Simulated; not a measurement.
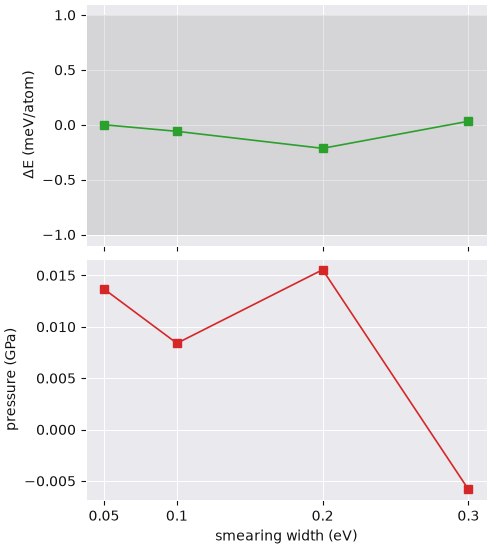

Scan of the smearing width.
System: TiSi (Cmmm, 2 atoms in the cell).
Method: DFT PBE, scalar-relativistic, plane waves, PAW; cutoff 420 eV, 16×16×12 k-mesh, cold smearing.
ΔE is the free energy less its value at the smallest setting, 0.05 eV.
Dashed lines or grey bands mark the tolerance: 1 meV/atom.

Q: What is enough for the free energy to 1 meV/atom?

A: The free energy is within 1 meV/atom of the smallest setting's value at every setting shown, 0.3 eV included. The largest deviation is 0.2 meV/atom.

Q: And the pressure, to 0.1 GPa?

A: The pressure is within 0.1 GPa of the smallest setting's value at every setting shown, 0.3 eV included. The largest deviation is 0.02 GPa.

Cost: 4 timed runs behind this (PBE single point; inputs of 2 atoms) took 2.3 to 2.6 s of wall time each, on 2 threads (processor not recorded). The program was a development build.
